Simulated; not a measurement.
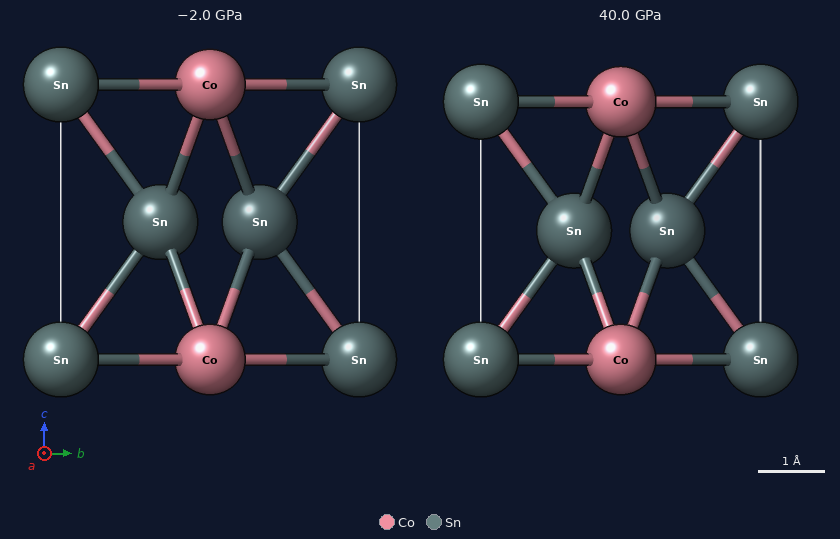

Solid CoSn (set up in P6/mmm), relaxed (cell and atoms) at several target pressures. The picture shows the first and the last member. A ball-and-stick model of the cell of the calculation, seen along the a axis.

Computed with an electronic-structure code: DFT PBEsol, scalar-relativistic, plane waves, PAW. Settings: plane-wave cutoff 420 eV; k-point mesh 12 × 12 × 8 at −2.0 to 20.0, 12 × 12 × 10 at 40.0 GPa; occupations gaussian; smearing width 0.1 eV; no spin polarisation; cell and atoms relaxed; force threshold 0.008 eV/Å.

| pressure (GPa) | volume (Å³/atom) | a (Å) | c (Å) |
| --- | --- | --- | --- |
| −2.0 | 16.625 | 5.244 | 4.188 |
| 0.0 | 16.393 | 5.220 | 4.168 |
| 2.0 | 16.175 | 5.197 | 4.150 |
| 5.0 | ? | ? | ? |
| 10.0 | 15.449 | 5.118 | 4.086 |
| 20.0 | 14.738 | 5.038 | 4.023 |
| 40.0 | 13.706 | 4.918 | 3.927 |

Q: Fill in the missing row.

A: Murnaghan's form V = V₀(1 + B′P/B₀)^(−1/B′), with V₀ = 16.393 Å³ from the row at zero pressure, fits the other rows with B₀ = 148 GPa and B′ = 4.35 (largest miss 0.004 Å³). At 5.0 GPa it gives 16.393 × (1 + 4.35 × 5.0/148)^(−1/4.35) = 15.884 Å³ per atom. The calculation gives 15.881 Å³/atom (a = 5.165 Å, c = 4.124 Å). The estimate is 0.003 Å³/atom too high. From the first member to the last: Co–Co 2.622 → 2.459 Å, Co–Sn 2.622 → 2.459 Å, Co–Sn 2.584 → 2.423 Å.

The whole series:

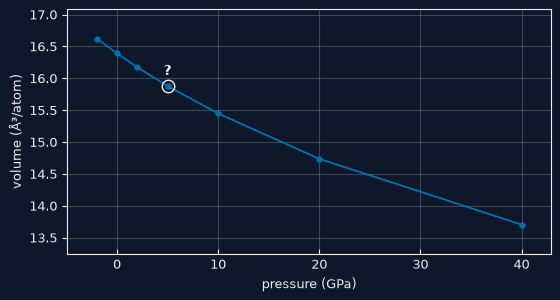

Cost: 7 of the runs behind this (inputs of 6 atoms) took 22 to 65 s of wall time each (median 50 s), on 1 to 2 threads of AMD EPYC 9R45 (Zen 5) or Intel Xeon 6975P-C (Granite Rapids). Among them: PBEsol cell relaxation, 22 s on 2 threads. Launch command of the longest: `dft run input.yaml --threads 1 --pin off --max-ram 2560MiB --backend cpu --events-out ev --progress --plain --runs-dir out`. The hosts were shared with other jobs. The program was a development build.
